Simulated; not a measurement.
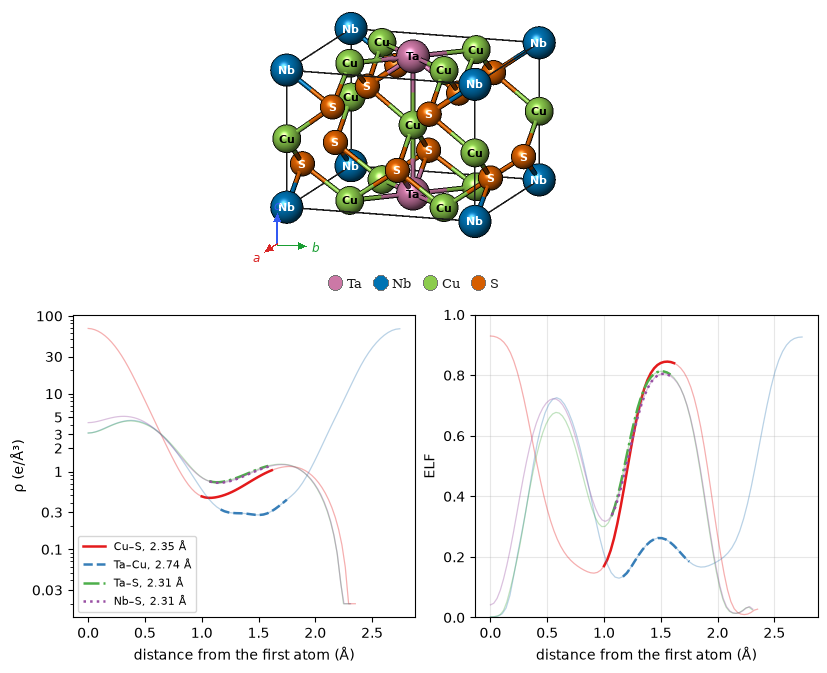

Figure 1: TaNbCu₆S₈. Valence electron density and ELF along straight lines between neighbouring atoms. Thin, pale parts lie inside the atomic spheres. The structure is drawn too.

Space group P-4m2; a cell that goes back to a database of computed crystals (as listed there, or changed since), not necessarily the ambient phase; started from the database structure prototype, which need not be the ambient phase; computed without spin polarisation.

Theory: DFT, PBE, plane waves, PAW.

Core electrons are frozen (PAW), and the valence fields are smoothed inside the atomic spheres.

Input file:

```
crystal:
  lattice:
    - [7.7627678038, 0.0, 0.0]
    - [0.0, 7.7627678038, 0.0]
    - [0.0, 0.0, 5.4888737923]
  atoms:
    - { symbol: Ta, position: [0.5, 0.5, 0.0] }
    - { symbol: Nb, position: [0.0, 0.0, 0.0] }
    - { symbol: Cu, position: [0.2494843161, 0.7505156839, 0.0] }
    - { symbol: Cu, position: [0.7505156839, 0.2494843161, 0.0] }
    - { symbol: Cu, position: [0.2494843161, 0.2494843161, 0.0] }
    - { symbol: Cu, position: [0.7505156839, 0.7505156839, 0.0] }
    - { symbol: Cu, position: [0.0, 0.0, 0.5] }
    - { symbol: Cu, position: [0.5, 0.5, 0.5] }
    - { symbol: S, position: [0.5, 0.2574380044, 0.7575205493] }
    - { symbol: S, position: [0.0, 0.756968373, 0.7568948943] }
    - { symbol: S, position: [0.5, 0.7425619956, 0.7575205493] }
    - { symbol: S, position: [0.0, 0.243031627, 0.7568948943] }
    - { symbol: S, position: [0.756968373, 0.0, 0.2431051057] }
    - { symbol: S, position: [0.2574380044, 0.5, 0.2424794507] }
    - { symbol: S, position: [0.243031627, 0.0, 0.2431051057] }
    - { symbol: S, position: [0.7425619956, 0.5, 0.2424794507] }
kpoints:
  mp_grid: { grid: [4, 4, 6] }
  band_path:
    path:
      - [[0.0, 0.0, 0.0], [-2.519149571892e-52, 0.5, 1.583401153503e-68], [0.5, 0.5, -4.332030633514e-34], [0.0, 0.0, 0.0], [1.334259969267e-50, -1.463173644241e-84, 0.5], [1.334259969267e-50, 0.5, 0.5], [0.5, 0.5, 0.5], [1.334259969267e-50, -1.463173644241e-84, 0.5]]
      - [[-2.519149571892e-52, 0.5, 1.583401153503e-68], [1.334259969267e-50, 0.5, 0.5]]
      - [[0.5, 0.5, -4.332030633514e-34], [0.5, 0.5, 0.5]]
    npoints: 10
hamiltonian:
  xc: pbe
scf:
  occupations: { method: fermi_dirac, width: 0.02 }
  n_extra_bands: 8
output:
  forces: true
  stress: true
  eigenvalues: true
  write_density: true
  write_potential: true
  elf: true
  volumetric_format: npy
```

Below, planes, directions and counts refer to the conventional cell (a = 7.76 Å, b = 7.76 Å, c = 5.49 Å, α = 90.00°, β = 90.00°, γ = 90.00°).

**What can be read from the curves?**

Cu–S (2.35 Å): ρ is about 0.49 e/Å³ halfway; the ELF peaks at about 0.85 in the valence shell of S, 0.8 Å from its nucleus, and is about 0.45 at the midpoint.
Ta–Cu (2.74 Å): the density is about 0.29 e/Å³ at the midpoint; the ELF is about 0.25 at the midpoint (no shared electron pair shows on this line).
Ta–S (2.31 Å): the density is about 0.73 e/Å³ at the midpoint; the ELF peaks at about 0.80 in the valence shell of S, 0.8 Å from its nucleus, and is about 0.45 at the midpoint.
Nb–S (2.31 Å): ρ is about 0.72 e/Å³ halfway; the ELF peaks at about 0.80 in the valence shell of S, 0.8 Å from its nucleus, and is about 0.45 at the midpoint.

Time and hardware: the PBE band structure behind this (16 atoms in its input) took 25 s (wall time) on one NVIDIA H100 GPU, with 2 threads of AMD EPYC 7R13 (Zen 3). The host was shared with other jobs. The program was a development build.
